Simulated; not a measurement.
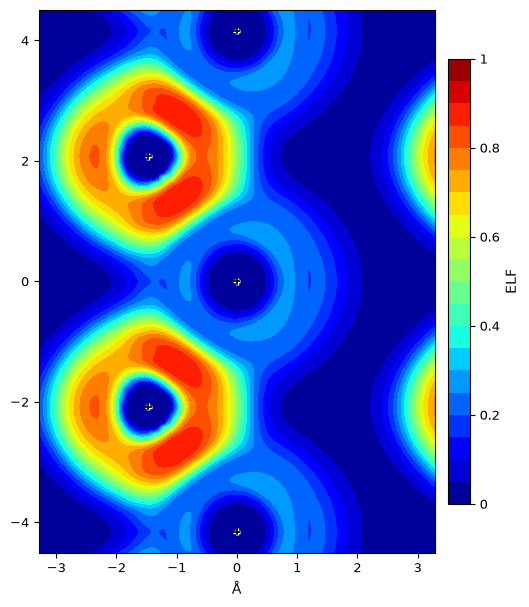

The electron localisation function on a plane through atoms (crosses mark nuclei in the plane).

These are results of DFT PBEsol, scalar-relativistic, plane waves, PAW, not measurements.

Candidates:
A. InP, a = 5.88 Å, b = 5.88 Å, c = 5.88 Å, α = 90.00°, β = 90.00°, γ = 90.00°. Space group F-43m.
B. In3P3Cl (slab), a = 4.16 Å, b = 4.16 Å, c = 26.64 Å, α = 90.00°, β = 90.00°, γ = 120.00°. Not relaxed (largest force 0.7 eV/Å); spin-polarised.
C. Cu6CO (slab), a = 2.52 Å, b = 3.56 Å, c = 26.45 Å, α = 90.00°, β = 90.00°, γ = 90.00°. Relaxed with some atoms or directions held in place (force components of up to 0.5 eV/Å remain); computed without spin polarisation.

Q: Which system is this?

A: Candidate A: InP on the (011) plane of the conventional cell, which holds In and P. In–P (2.55 Å): the ELF peaks at about 0.90 in the valence shell of P, 0.9 Å from its nucleus, and is about 0.55 at the midpoint.

Time and hardware: 3 timed runs behind this (inputs of 2 to 8 atoms) needed 15 s to 4 min of wall time each, on 1 to 2 threads of various AMD EPYC, Arm Neoverse and Intel Xeon processors. The hosts were shared, so the times are rough. The program was a development build.
